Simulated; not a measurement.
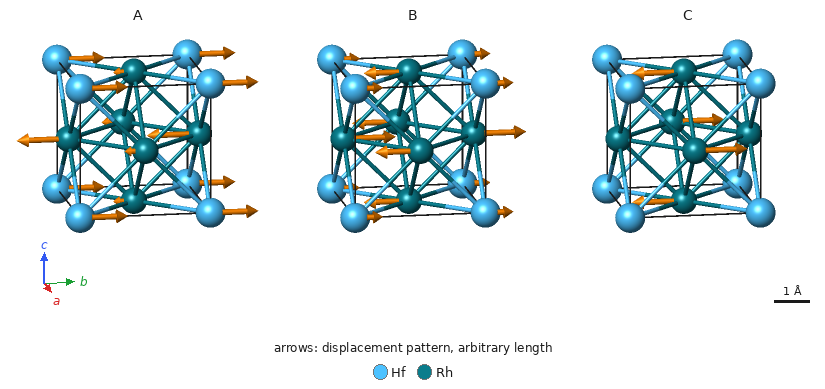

Three optical modes of solid HfRh₃ at 1.02 times its rest volume at the zone centre, in no order (one member of each degenerate set). The orange arrows give the relative displacements of the atoms. Style: ball-and-stick. Shown: the cell of the calculation, slightly off an axis.

These are results of DFT LDA, scalar-relativistic, plane waves, PAW, not measurements. (plane-wave cutoff 420 eV; k-point mesh 12 × 12 × 12; occupations fermi dirac; smearing width 0.15 eV; no spin polarisation)

The frequencies depend somewhat on the k-mesh and the smearing.

Rank the modes by frequency, softest first.

A (131 cm⁻¹), C (175 cm⁻¹), B (204 cm⁻¹). A, T₁u: All motion is along b; the kinetic energy is shared as Hf 54 %, Rh 46 %. C, T₂u: The Hf atoms stay at rest; all motion is along b; atoms of one kind move against one another, with no net shift of their sublattice. B, T₁u: All motion is along b; the kinetic energy is shared as Rh 90 %, Hf 10 %. The crystal is metallic in this run.

Time and hardware: the LDA phonon run behind this needed 4.1 min (wall time) on one thread of AMD EPYC 9R45 (Zen 5), with a peak memory of 2.2 GiB. Command: `dft run input.yaml --threads 1 --pin off --max-ram 3072MiB --backend cpu --events-out ev --progress --plain --runs-dir out`. The host was shared, and the program was a development build.
